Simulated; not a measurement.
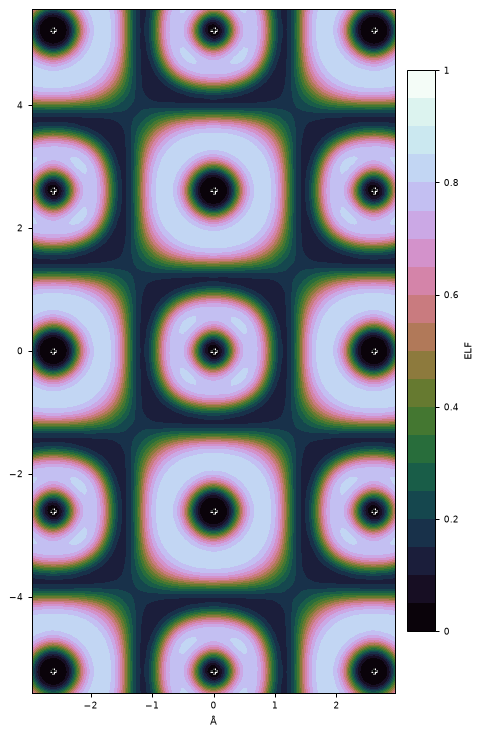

The ELF on a plane through atoms (crosses mark nuclei in the plane).

Theory: Kohn-Sham DFT of a periodic cell, LDA, built-in PAW.

Candidates:
A. ZrS, a = 5.21 Å, b = 5.21 Å, c = 5.21 Å, α = 90.00°, β = 90.00°, γ = 90.00°. Space group Fm-3m; computed pressure about −7 GPa in this cell.
B. Te, a = 7.74 Å, b = 4.35 Å, c = 6.06 Å, α = 90.00°, β = 90.90°, γ = 90.00°. Space group C2/m; a structure from a database of computed crystals, not necessarily the ambient phase; computed pressure about −4 GPa in this cell.

Question: Which system is this?

Answer: Candidate A: ZrS on the (010) plane of the conventional cell, which holds Zr and S. Zr–S (2.61 Å): the ELF peaks at about 0.85 in the valence shell of S, 0.8 Å from its nucleus, and is about 0.25 at the midpoint: no shared electron pair shows on this line.

Of two timed runs behind this (LDA single point; inputs of 2 to 3 atoms), the shorter needed 1.1 s of wall time and the longer 5.8 s, on 2 threads of Intel Xeon Platinum 8375C (Ice Lake). The hosts were shared with other jobs. The program was a development build.
